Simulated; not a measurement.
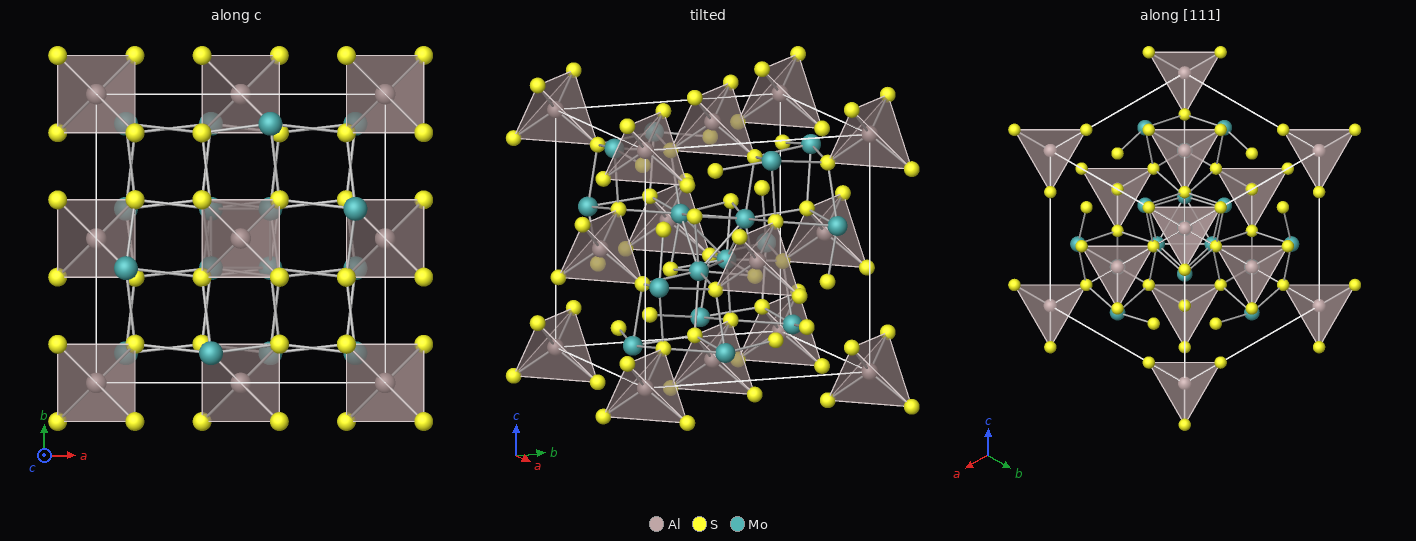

Shown here is a polyhedral view of the crystal, taken along the c axis, slightly off an axis and along [111]. One conventional unit cell is framed, with atoms on its boundary repeated. Some neighbours outside the box are added. Cell: a = 9.697 Å, b = 9.697 Å, c = 9.697 Å, α = 90.00°, β = 90.00°, γ = 90.00°.

The solid is AlMo$_{4}$S$_{8}$. Space group: F-43m (No. 216). Lattice: face-centred cubic. One cell contains 4 Al, 16 Mo, 32 S, 52 atoms in all. Numbers of contacts at bonding distance: Al 4, Mo 9 and S 3 to 4 (mean 3.5).

The picture shows a structure as deposited in the Crystallography Open Database, scaled to 99.4 % of the listed volume; the geometry isn't optimised. It was run through an electronic-structure code as a DFT input.

Run time: the run behind this (13 atoms in its input) took 91 s on one thread (processor not recorded). The program was a development build.
